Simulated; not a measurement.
## Band-structure calculation of CuSbSe2 (part 2 of 2)

Continued. System: CuSbSe2 (16 atoms in the cell). Method: DFT r2SCAN, scalar-relativistic, plane waves, PAW, no spin polarisation; cutoff 500 eV, 6×10×4 k-mesh, Gaussian smearing of 0.02 eV. The structure derives from a Materials Project entry.

Geometry of the input (Å; fractional positions):
```
6.3251  0.0000  0.0000
0.0000  3.9720  0.0000
0.0000  0.0000  14.7102
Cu 0.2460  0.7500  0.6710
Cu 0.7540  0.2500  0.3290
Cu 0.7460  0.7500  0.8290
Cu 0.2540  0.2500  0.1710
Sb 0.2812  0.7500  0.4463
Sb 0.2188  0.2500  0.9463
Sb 0.7812  0.7500  0.0537
Sb 0.7188  0.2500  0.5537
Se 0.8780  0.2500  0.1749
Se 0.8774  0.7500  0.4041
Se 0.1220  0.7500  0.8251
Se 0.3780  0.2500  0.3251
Se 0.3774  0.7500  0.0959
Se 0.1226  0.2500  0.5959
Se 0.6226  0.2500  0.9041
Se 0.6220  0.7500  0.6749
```

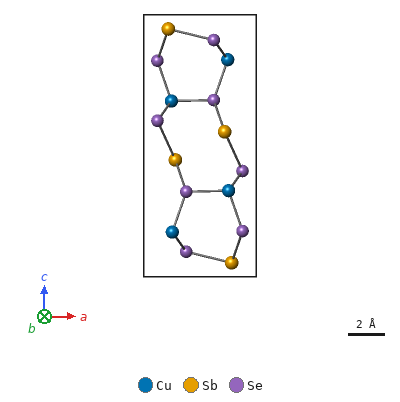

Fig. 1: The structure (ball-and-stick view of the cell of the calculation, along the b axis).

What the program printed, continued
```
  k-point 0: bands = ["-106.0274", "-106.0274", "-106.0274", "-106.0273", "-61.8894", "-61.8894", "-61.8893", "-61.8893", "-61.8872", "-61.8872", "-61.8871", "-61.8871", "-61.8582", "-61.8582", "-61.8582", "-61.8582", "-39.2022", "-39.2022", "-39.2021", "-39.2021", "-39.1996", "-39.1996", "-39.1996", "-39.1996", "-39.1302", "-39.1302", "-39.1301", "-39.1301", "-39.1293", "-39.1293", "-39.1291", "-39.1291", "-39.1198", "-39.1198", "-39.1197", "-39.1197", "-39.1086", "-39.1086", "-39.1085", "-39.1085",
      "-39.0902", "-39.0902", "-39.0900", "-39.0900", "-39.0767", "-39.0767", "-39.0764", "-39.0764", "-38.9886", "-38.9886", "-38.9884", "-38.9884", "-38.9861", "-38.9861", "-38.9860", "-38.9860", "-20.9865", "-20.9865", "-20.9863", "-20.9863", "-20.9821", "-20.9821", "-20.9815", "-20.9815", "-20.9327", "-20.9327", "-20.9323", "-20.9323", "-20.9192", "-20.9192", "-20.9074", "-20.9074", "-20.9039", "-20.9039", "-20.9036", "-20.9036", "-5.6264", "-5.3826", "-5.0699", "-4.6806",
      "-4.1414", "-4.0663", "-3.9729", "-3.8058", "0.0707", "0.1929", "0.2069", "0.6172", "3.2280", "3.6224", "4.3186", "4.7093", "4.8215", "5.3338", "5.3922", "5.4140", "5.6768", "5.7357", "5.9946", "6.0220", "6.0493", "6.0658", "6.1276", "6.1770", "6.4143", "6.4494", "6.4594", "6.5010", "6.9153", "6.9927", "7.0123", "7.3454", "7.4664", "7.4665", "7.5174", "7.5540", "7.7132", "7.7140", "7.8022", "7.8120",
      "8.1064", "8.1922", "8.3379", "8.7486", "8.8979", "9.2256", "9.2923", "9.3870", "9.3957", "9.4407", "9.4861", "9.5942", "10.6340", "10.8180", "11.0937", "11.3641", "11.3642", "11.6184", "11.8362", "12.0422", "12.0853", "12.1776", "12.5773", "12.6701", "13.6777", "14.2140", "14.5838", "15.0215", "15.0722", "15.9750", "16.0144", "16.1543", "16.2845", "16.4935", "16.6816", "16.7146", "16.8189", "17.1102", "17.4574", "17.5988",
      "18.0048", "18.0770", "18.0969", "18.1287", "18.2445", "18.2928", "18.4023", "18.4347", "18.6924", "18.7607", "19.2903", "19.3170"]
  k-point 1: bands = ["-106.0274", "-106.0274", "-106.0274", "-106.0273", "-61.8894", "-61.8894", "-61.8893", "-61.8893", "-61.8872", "-61.8872", "-61.8871", "-61.8871", "-61.8582", "-61.8582", "-61.8582", "-61.8582", "-39.2022", "-39.2022", "-39.2021", "-39.2021", "-39.1996", "-39.1996", "-39.1996", "-39.1996", "-39.1302", "-39.1302", "-39.1301", "-39.1301", "-39.1293", "-39.1293", "-39.1291", "-39.1291", "-39.1198", "-39.1198", "-39.1197", "-39.1197", "-39.1086", "-39.1086", "-39.1085", "-39.1085",
      "-39.0902", "-39.0902", "-39.0900", "-39.0900", "-39.0767", "-39.0767", "-39.0764", "-39.0764", "-38.9886", "-38.9886", "-38.9884", "-38.9884", "-38.9861", "-38.9861", "-38.9860", "-38.9860", "-20.9865", "-20.9865", "-20.9863", "-20.9863", "-20.9821", "-20.9821", "-20.9815", "-20.9815", "-20.9327", "-20.9327", "-20.9323", "-20.9323", "-20.9192", "-20.9192", "-20.9074", "-20.9074", "-20.9039", "-20.9039", "-20.9036", "-20.9036", "-5.6031", "-5.4430", "-4.9900", "-4.7269",
      "-4.1398", "-4.1000", "-3.9240", "-3.8190", "0.0718", "0.1205", "0.3197", "0.5719", "3.2672", "3.5319", "4.4306", "4.6972", "4.8842", "5.2192", "5.3951", "5.4105", "5.6469", "5.7471", "6.0004", "6.0198", "6.0511", "6.0825", "6.1328", "6.1736", "6.4128", "6.4387", "6.4693", "6.4976", "6.8396", "6.9540", "7.1201", "7.3206", "7.4655", "7.4657", "7.5176", "7.5459", "7.7048", "7.7072", "7.8108", "7.8166",
      "8.1965", "8.2539", "8.3525", "8.6280", "8.9128", "9.1247", "9.3326", "9.3629", "9.4016", "9.4267", "9.5729", "9.6139", "10.6072", "10.9619", "10.9857", "11.3110", "11.4427", "11.6378", "11.7831", "11.8947", "12.1182", "12.2109", "12.5959", "12.6614", "13.7412", "14.1300", "14.6523", "14.9798", "15.2723", "15.8094", "16.0382", "16.1045", "16.3333", "16.4609", "16.4867", "16.8649", "16.9530", "17.2668", "17.3682", "17.4166",
      "17.8891", "18.0085", "18.0803", "18.2406", "18.3606", "18.3712", "18.3908", "18.4951", "18.7090", "18.7233", "19.1715", "19.2390"]
  k-point 2: bands = ["-106.0274", "-106.0274", "-106.0274", "-106.0274", "-61.8894", "-61.8894", "-61.8893", "-61.8893", "-61.8872", "-61.8872", "-61.8871", "-61.8871", "-61.8582", "-61.8582", "-61.8582", "-61.8582", "-39.2022", "-39.2022", "-39.2021", "-39.2021", "-39.1996", "-39.1996", "-39.1996", "-39.1996", "-39.1302", "-39.1302", "-39.1301", "-39.1301", "-39.1293", "-39.1293", "-39.1291", "-39.1291", "-39.1198", "-39.1198", "-39.1197", "-39.1197", "-39.1086", "-39.1086", "-39.1085", "-39.1085",
      "-39.0902", "-39.0902", "-39.0900", "-39.0900", "-39.0767", "-39.0767", "-39.0764", "-39.0764", "-38.9886", "-38.9886", "-38.9884", "-38.9884", "-38.9861", "-38.9861", "-38.9860", "-38.9860", "-20.9865", "-20.9865", "-20.9863", "-20.9863", "-20.9821", "-20.9821", "-20.9815", "-20.9815", "-20.9327", "-20.9327", "-20.9323", "-20.9323", "-20.9192", "-20.9192", "-20.9074", "-20.9074", "-20.9039", "-20.9039", "-20.9036", "-20.9036", "-5.5369", "-5.5369", "-4.8464", "-4.8464",
      "-4.1299", "-4.1299", "-3.8597", "-3.8597", "0.0826", "0.0826", "0.4573", "0.4573", "3.3787", "3.3787", "4.6121", "4.6121", "5.0319", "5.0319", "5.4025", "5.4025", "5.6670", "5.6670", "6.0119", "6.0119", "6.0910", "6.0910", "6.1510", "6.1510", "6.4202", "6.4202", "6.4861", "6.4861", "6.8556", "6.8556", "7.2461", "7.2461", "7.4647", "7.4647", "7.5287", "7.5287", "7.7005", "7.7005", "7.8203", "7.8203",
      "8.3195", "8.3195", "8.4232", "8.4232", "8.9865", "8.9865", "9.3548", "9.3548", "9.4044", "9.4044", "9.6310", "9.6310", "10.7492", "10.7492", "11.1642", "11.1642", "11.6483", "11.6483", "11.6959", "11.6959", "12.1837", "12.1837", "12.6336", "12.6336", "13.9198", "13.9198", "14.8234", "14.8234", "15.7668", "15.7668", "15.8965", "15.8965", "16.2174", "16.2174", "16.8132", "16.8132", "17.1366", "17.1366", "17.3872", "17.3872",
      "17.9028", "17.9028", "18.0899", "18.0899", "18.5327", "18.5327", "18.6434", "18.6434", "18.7049", "18.7049", "19.0400", "19.0400"]
  k-point 71: bands = ["-106.0273", "-106.0273", "-106.0273", "-106.0273", "-61.8894", "-61.8894", "-61.8894", "-61.8894", "-61.8873", "-61.8873", "-61.8873", "-61.8873", "-61.8582", "-61.8582", "-61.8582", "-61.8582", "-39.2022", "-39.2022", "-39.2022", "-39.2022", "-39.1993", "-39.1993", "-39.1993", "-39.1993", "-39.1302", "-39.1302", "-39.1302", "-39.1302", "-39.1292", "-39.1292", "-39.1292", "-39.1292", "-39.1197", "-39.1197", "-39.1197", "-39.1197", "-39.1085", "-39.1085", "-39.1085", "-39.1085",
      "-39.0902", "-39.0902", "-39.0902", "-39.0902", "-39.0765", "-39.0765", "-39.0765", "-39.0765", "-38.9886", "-38.9886", "-38.9886", "-38.9886", "-38.9858", "-38.9858", "-38.9858", "-38.9858", "-20.9884", "-20.9884", "-20.9884", "-20.9884", "-20.9771", "-20.9771", "-20.9771", "-20.9771", "-20.9324", "-20.9324", "-20.9324", "-20.9324", "-20.9167", "-20.9167", "-20.9167", "-20.9167", "-20.8990", "-20.8990", "-20.8990", "-20.8990", "-4.2051", "-4.2051", "-4.2051", "-4.2051",
      "-4.0461", "-4.0461", "-4.0461", "-4.0461", "-0.3808", "-0.3808", "-0.3808", "-0.3808", "3.4771", "3.4771", "3.4771", "3.4771", "4.6456", "4.6456", "4.6456", "4.6456", "5.4180", "5.4180", "5.4180", "5.4180", "6.1135", "6.1135", "6.1135", "6.1135", "6.3800", "6.3800", "6.3800", "6.3800", "6.8180", "6.8180", "6.8180", "6.8180", "7.5024", "7.5024", "7.5024", "7.5024", "7.6480", "7.6480", "7.6480", "7.6480",
      "7.8858", "7.8858", "7.8858", "7.8858", "8.4471", "8.4471", "8.4471", "8.4471", "8.7828", "8.7828", "8.7828", "8.7828", "10.2716", "10.2716", "10.2716", "10.2716", "11.7363", "11.7363", "11.7363", "11.7363", "13.0389", "13.0389", "13.0389", "13.0389", "14.2949", "14.2949", "14.2949", "14.2949", "15.9401", "15.9401", "15.9401", "15.9401", "16.7812", "16.7812", "16.7812", "16.7812", "17.4944", "17.4944", "17.4944", "17.4944",
      "19.1919", "19.1919", "19.1919", "19.1919", "19.8583", "19.8583", "19.8583", "19.8583", "20.5133", "20.5133", "20.5133", "20.5133"]
--- Löwdin populations: 16 sites ---
  site symbol       q [e]
     0     Cu     18.3951
     1     Cu     18.3951
     2     Cu     18.3951
     3     Cu     18.3951
     4     Sb     14.4221
     5     Sb     14.4221
     6     Sb     14.4221
     7     Sb     14.4221
     8     Se     16.4326
     9     Se     16.4900
    10     Se     16.4326
    11     Se     16.4326
    12     Se     16.4900
    13     Se     16.4900
    14     Se     16.4900
    15     Se     16.4326
  spilling = 0.003942 (of n_electrons = 264.000000)
```

File populations.tsv
```
# site	symbol	l	j	q
# orbitals = lowdin
# n_electrons = 264.000000
# spilling = 0.003942
0	Cu	0_3S	-	1.997316
0	Cu	0_4S	-	0.606093
0	Cu	1_3P	-	5.998713
0	Cu	2_3D	-	9.792972
1	Cu	0_3S	-	1.997316
1	Cu	0_4S	-	0.606093
1	Cu	1_3P	-	5.998713
1	Cu	2_3D	-	9.792972
2	Cu	0_3S	-	1.997316
2	Cu	0_4S	-	0.606093
2	Cu	1_3P	-	5.998713
2	Cu	2_3D	-	9.792972
3	Cu	0_3S	-	1.997316
3	Cu	0_4S	-	0.606093
3	Cu	1_3P	-	5.998713
3	Cu	2_3D	-	9.792972
4	Sb	0_5S	-	1.870084
4	Sb	1_5P	-	2.553623
4	Sb	2_4D	-	9.998374
5	Sb	0_5S	-	1.870084
5	Sb	1_5P	-	2.553623
5	Sb	2_4D	-	9.998374
6	Sb	0_5S	-	1.870084
6	Sb	1_5P	-	2.553623
6	Sb	2_4D	-	9.998374
7	Sb	0_5S	-	1.870084
7	Sb	1_5P	-	2.553623
7	Sb	2_4D	-	9.998374
8	Se	0_4S	-	1.833811
8	Se	1_4P	-	4.598991
8	Se	2_3D	-	9.999831
9	Se	0_4S	-	1.838413
9	Se	1_4P	-	4.651746
9	Se	2_3D	-	9.999832
10	Se	0_4S	-	1.833811
10	Se	1_4P	-	4.598991
10	Se	2_3D	-	9.999831
11	Se	0_4S	-	1.833811
11	Se	1_4P	-	4.598991
11	Se	2_3D	-	9.999831
12	Se	0_4S	-	1.838413
12	Se	1_4P	-	4.651746
12	Se	2_3D	-	9.999832
13	Se	0_4S	-	1.838413
13	Se	1_4P	-	4.651746
13	Se	2_3D	-	9.999832
14	Se	0_4S	-	1.838413
14	Se	1_4P	-	4.651746
14	Se	2_3D	-	9.999832
15	Se	0_4S	-	1.833811
15	Se	1_4P	-	4.598991
15	Se	2_3D	-	9.999831
```

Results in brief

```tsv
quantity	value
outcome	converged
space group (tolerance 0.01 Å)	Pnma (62)
electrons treated	264
free energy	−96350.3414 eV
Fermi energy	9.951 eV
gap on the k-point mesh	0.64 eV
gap on the band path	0.61 eV
pressure	1.24 GPa
largest force (length of the vector)	0.309 eV/Å
hardware	8 threads of Intel Xeon (Sapphire Rapids), 64 GiB of memory available, shared host
wall time	3.1 min (CPU time 23 min)
peak memory	9.3 GiB
```

Notes

Spin-orbit coupling is left out, which matters for Sb.
